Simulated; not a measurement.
## From ZnO to CdTe

System: ZnO (2 atoms in the cell).
Method of run 1: DFT PBE, scalar-relativistic, plane waves, PAW, no spin polarisation.
System of run 2: CdTe (F-43m, 2 atoms in the cell).

On run 1: The structure was made by swapping elements on the sites of another compound; it need not be a known phase. On run 2: The structure was made by swapping elements on the sites of another compound; it need not be a known phase. It belongs to a series of runs on one base structure; here: band edges sought over the zone. Text and figures count atoms from 1; the logs count them from 0 in places.

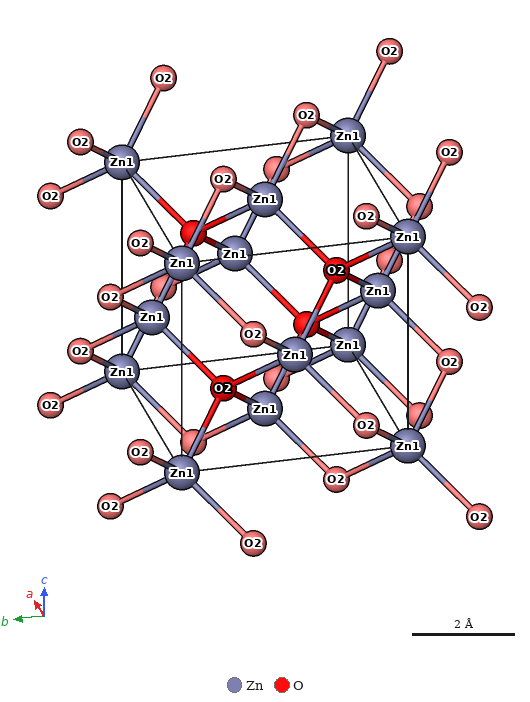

The structure as given in the input (ball-and-stick view of the cell 4 times as large as that of the calculation, set on its symmetry axes, seen at an oblique angle; neighbours outside the cell are drawn fainter; atoms are numbered from 1 in the order of the input).

## The input, run 1
```yaml
crystal:
  lattice:
    - [0.0, 2.3092307883, 2.3092307883]
    - [2.3092307883, 0.0, 2.3092307883]
    - [2.3092307883, 2.3092307883, 0.0]
  atoms:
    - { symbol: Zn, position: [0.0, 0.0, 0.0] }
    - { symbol: O, position: [0.25, 0.25, 0.25] }
basis:
  ecutwfc: 420
kpoints:
  mp_grid: { grid: [10, 10, 10] }
  band_path: { path: [VBM, CBM], npoints: 2 }
hamiltonian:
  xc: pbe
scf:
  occupations: { method: gaussian, width: 0.02 }
output:
  forces: true
  stress: true
  eigenvalues: true
checkpoint:
  read: start.run
  write: ck
  compress: false
  write_wavefunctions: false
  write_every: 100000
```

Command:
```bash
dft run input.yaml --threads 1 --pin off --max-ram 1331MiB --backend cpu --events-out ev --progress --plain --runs-dir out
```

Hardware: 1 thread of an Arm (aarch64) CPU, shared host.

## Output, shortened to warnings, some set-up lines, iterations and results (run 1)
```
Basis set: ecut = 420 eV, 531 PW (Γ), exchange–correlation on 48×48×48 points (8 copies of the dense FFT grid, shifted against one another)
Symmetry: 24 space group operations
k-points: 47 of 1000 (time reversal used)
Initial density: read from a saved state, or passed on in memory by an earlier SCF of this step, an earlier step, the calling program or the single point that the run made first
[...]
SCF iter   1: F=—  HF=-3886.832441 eV  |F-HF|=—  |Δ(HF+E_count)|=         —  Δρ=5.78e-7  dr2=2.66e-11  ethr=6.72e-8  ⟨swp⟩=3.1  Hψ=5174  notcnv=0
SCF iter   2: F=-3886.832441 eV  HF=-3886.832441 eV  |F-HF|=1.82e-12  |Δ(HF+E_count)|=   1.24e-8  Δρ=2.50e-7  dr2=1.30e-11  ethr=1.00e-12  ⟨swp⟩=4.9  Hψ=2374  notcnv=0
SCF 1 converged in 2 iterations: F = -3886.832441 eV  dr2 = 1.30e-11
NSCF: frozen V_eff on 16 k-points
NSCF: frozen V_eff on 16 k-points
NSCF: frozen V_eff on 7 k-points
NSCF: frozen V_eff on 2 k-points
NSCF: frozen V_eff on 2 k-points
NSCF: frozen V_eff on 2 k-points
NSCF: frozen V_eff on 2 k-points
NSCF: frozen V_eff on 2 k-points
NSCF: frozen V_eff on 2 k-points
NSCF: frozen V_eff on 3 k-points
SCF converged after 2 iterations
Free energy (F): -3886.832441 eV
Harris-Foulkes:  -3886.832441 eV  (|F-HF|=1.82e-12)
Internal energy: -3886.832441 eV  (E = F + TS)
E sigma→0 (E₀):  -3886.832441 eV
Fermi energy:    7.038635 eV
--- Per-component energies (eV) ---
  E_band       = 25.386158
  E_kinetic    = 304.966889
  E_local      = -2022.888758  (includes V_loc(G=0)·N_el)
  E_nonlocal   = 667.481927
  E_hartree    = 830.012959
  E_xc         = -209.658281
  E_vxc        = -144.489998  (∫ρ·V_xc dr)
  E_paw        = -1990.186880  (= ΣΔE_a)
  E_vpaw       = -439.711796  (= ΣTr[D̂ρ^β])
  E_aug_tail   = 0.002020  (compensation charges beyond the density's cutoff)
  E_ewald      = -1466.562315
  E_smearing   = -0.000000  (= −TS)
  E_closure    = -0.000000  (closes the sum)
  Σ components = -3886.832441   (vs F -3886.832441, Δ=0.00e0)
--- Forces (eV/Å), atoms counted from 1 ---
  atom   1  Zn     0.00000000    -0.00000000     0.00000000
  atom   2  O      0.00000000    -0.00000000    -0.00000000
  max |Σ_I F_I| component: 1.67e-16 eV/Å
--- Stress (GPa, compression-positive) ---
       -0.021721       0.000000      -0.000000
       -0.000000      -0.021721       0.000000
       -0.000000       0.000000      -0.021721
  P = ⅓ Tr σ = -0.0217 GPa (-0.217 kbar)
```

The input of run 2 differs as follows (lines with − go, lines with + come):
```diff
-    - [0.0, 2.3092307883, 2.3092307883]
-    - [2.3092307883, 0.0, 2.3092307883]
-    - [2.3092307883, 2.3092307883, 0.0]
+    - [0.0, 3.310484411, 3.310484411]
+    - [3.310484411, 0.0, 3.310484411]
+    - [3.310484411, 3.310484411, 0.0]
-    - { symbol: Zn, position: [0.0, 0.0, 0.0] }
-    - { symbol: O, position: [0.25, 0.25, 0.25] }
+    - { symbol: Cd, position: [0.0, 0.0, 0.0] }
+    - { symbol: Te, position: [0.25, 0.25, 0.25] }
```

Predict how the results change.

The total energies belong to different systems, so their difference says nothing on which is more stable or more accurate. The gap on the mesh goes from 0.64 to 0.58 eV. The volume per atom goes from 12.31 to 36.28 Å³. The plane waves at Γ go from 531 to 1411.

## Output, shortened to warnings, some set-up lines, iterations and results (run 2)
```
Basis set: ecut = 420 eV, 1411 PW (Γ), exchange–correlation on 64×64×64 points (8 copies of the dense FFT grid, shifted against one another)
Symmetry: 24 space group operations
k-points: 47 of 1000 (time reversal used)
Initial density: read from a saved state, or passed on in memory by an earlier SCF of this step, an earlier step, the calling program or the single point that the run made first
[...]
SCF iter   1: F=—  HF=-15235.339425 eV  |F-HF|=—  |Δ(HF+E_count)|=         —  Δρ=7.47e-7  dr2=2.31e-10  ethr=9.47e-8  ⟨swp⟩=4.0  Hψ=7747  notcnv=0
SCF iter   2: F=-15235.339425 eV  HF=-15235.339425 eV  |F-HF|=1.27e-10  |Δ(HF+E_count)|=   1.36e-7  Δρ=5.44e-7  dr2=1.53e-10  ethr=1.00e-12  ⟨swp⟩=6.7  Hψ=4572  notcnv=0
SCF 1 converged in 2 iterations: F = -15235.339425 eV  dr2 = 1.53e-10
NSCF: frozen V_eff on 16 k-points
NSCF: frozen V_eff on 16 k-points
NSCF: frozen V_eff on 7 k-points
NSCF: frozen V_eff on 2 k-points
NSCF: frozen V_eff on 2 k-points
NSCF: frozen V_eff on 2 k-points
NSCF: frozen V_eff on 2 k-points
NSCF: frozen V_eff on 2 k-points
NSCF: frozen V_eff on 2 k-points
NSCF: frozen V_eff on 3 k-points
SCF converged after 2 iterations
Free energy (F): -15235.339425 eV
Harris-Foulkes:  -15235.339425 eV  (|F-HF|=1.27e-10)
Internal energy: -15235.339425 eV  (E = F + TS)
E sigma→0 (E₀):  -15235.339425 eV
Fermi energy:    6.876419 eV
--- Per-component energies (eV) ---
  E_band       = -815.634026
  E_kinetic    = 684.527877
  E_local      = -5558.252586  (includes V_loc(G=0)·N_el)
  E_nonlocal   = -276.747550
  E_hartree    = 2790.350663
  E_xc         = -300.447022
  E_vxc        = -324.969277  (∫ρ·V_xc dr)
  E_paw        = -8746.038316  (= ΣΔE_a)
  E_vpaw       = -920.894657  (= ΣTr[D̂ρ^β])
  E_aug_tail   = -0.000162  (compensation charges beyond the density's cutoff)
  E_ewald      = -3828.732329
  E_smearing   = -0.000000  (= −TS)
  E_closure    = 0.000000  (closes the sum)
  Σ components = -15235.339425   (vs F -15235.339425, Δ=0.00e0)
--- Forces (eV/Å), atoms counted from 1 ---
  atom   1  Cd     0.00000000    -0.00000000     0.00000000
  atom   2  Te    -0.00000000     0.00000000     0.00000000
  max |Σ_I F_I| component: 1.30e-16 eV/Å
--- Stress (GPa, compression-positive) ---
       -0.042560       0.000000      -0.000000
        0.000000      -0.042560       0.000000
       -0.000000       0.000000      -0.042560
  P = ⅓ Tr σ = -0.0426 GPa (-0.426 kbar)
```

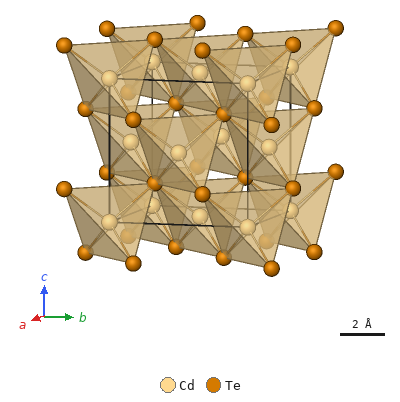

The input structure of run 2 (polyhedral view of the cell 4 times as large as that of the calculation, set on its symmetry axes, seen slightly off an axis; polyhedra are completed across the faces of the cell).

## The two runs side by side

```tsv
quantity	run 1	run 2
outcome	converged	converged
free energy per atom (eV)	−1943.4162	−7617.6697
gap on the mesh (eV)	0.64	0.58
pressure (GPa)	−0.02	−0.04
volume per atom (Å³)	12.31	36.28
largest force (eV/Å)	0.000	0.000
irreducible k-points	47	47
plane waves at Γ	531	1411
wall time (shared host)	4.9 s	18 s
```
